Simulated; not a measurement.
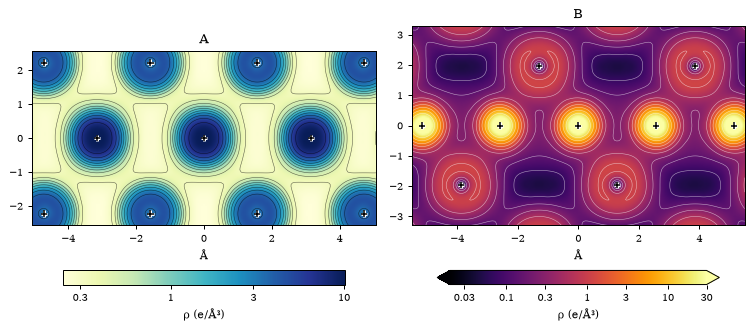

The valence charge density (pseudo) of 2 systems, each on a plane through atoms (crosses mark nuclei in the plane).

Method: Kohn-Sham DFT of a periodic cell, PBE with D3(BJ), built-in PAW.

System 1: TaRu, the (101) plane of the conventional cell. Space group Pm-3m.

```
Ta Ru
1.0
     3.14761    0.00000    0.00000
     0.00000    3.14761    0.00000
     0.00000    0.00000    3.14761
Ta Ru
1 1
Cartesian
  1.5738 1.5738 1.5738
  0.0000 0.0000 0.0000
```

System 2: NiS, the (110) plane of the conventional cell. Space group P6₃/mmc; the program warned that a starting moment wasn't kept; spin-polarised, but the moments vanished.

```cif
data_structure
_symmetry_space_group_name_H-M 'P 1'
_symmetry_Int_Tables_number 1
_cell_length_a 3.4078
_cell_length_b 3.4078
_cell_length_c 5.1502
_cell_angle_alpha 90.000
_cell_angle_beta 90.000
_cell_angle_gamma 120.000
_cell_volume 51.80
loop_
_atom_site_label
_atom_site_type_symbol
_atom_site_fract_x
_atom_site_fract_y
_atom_site_fract_z
_atom_site_occupancy
Ni1 Ni 0.00000 0.00000 0.50000 1
Ni2 Ni 0.00000 0.00000 0.00000 1
S1 S 0.66667 0.33333 0.75000 1
S2 S 0.33333 0.66667 0.25000 1
```

> Match each panel to its system.

Panel A is system 1, TaRu: the plane holds Ta and Ru. Ta–Ru (2.73 Å): the density is about 0.37 e/Å³ at the midpoint. Panel B is system 2, NiS: the plane holds Ni and S. Ni–S (2.35 Å): ρ is about 0.49 e/Å³ halfway.

Of two timed runs behind this (PBE+D3(BJ) cell relaxation; inputs of 2 to 4 atoms), the shorter took 4.5 s of wall time and the longer 27 s, on 2 threads of Arm Neoverse V1. Launch command: `dft run input.yaml --threads 2 --pin off --max-ram 5632MiB --backend cpu --events-out ev --progress --plain --runs-dir out`. The hosts were shared with other jobs. The program was a development build.
